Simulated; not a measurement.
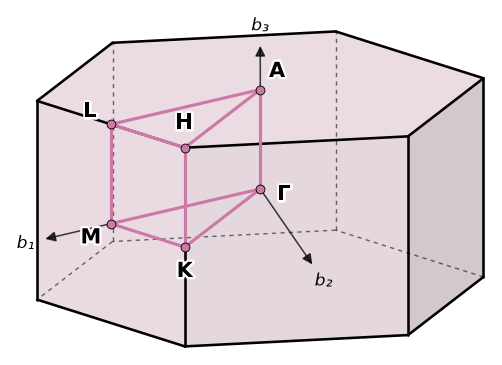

For GaP, coordinates from a relaxation with the program, DFT r2SCAN, scalar-relativistic, plane waves, PAW: the figure shows the first Brillouin zone with its special points and a band path. The drawing is computed from the coordinates (standard cell, symmetry found to 0.002 Å).

Labels and path follow the convention of Hinuma et al. (2017), as computed by seekpath; the arrows show the directions of the reciprocal primitive vectors b₁, b₂, b₃.

> What lattice type do the shape and the labels point to?

A primitive hexagonal lattice (hP; extended symbol hP2). The zone is a hexagonal prism in its combinatorial type: 8 faces (6 with 4 edges, 2 with 6 edges), 18 edges, 12 vertices.

> In which order does the conventional band path visit the special points?

Γ–M–K–Γ–A–L–H–A | L–M | H–K

Time and hardware: a run of the r2SCAN cell relaxation behind this (4 atoms in its input) needed 32 s on one thread of Intel Xeon 6975P-C (Granite Rapids), with a peak memory of 0.61 GiB. The host was shared, so the time is rough. The program was a development build.
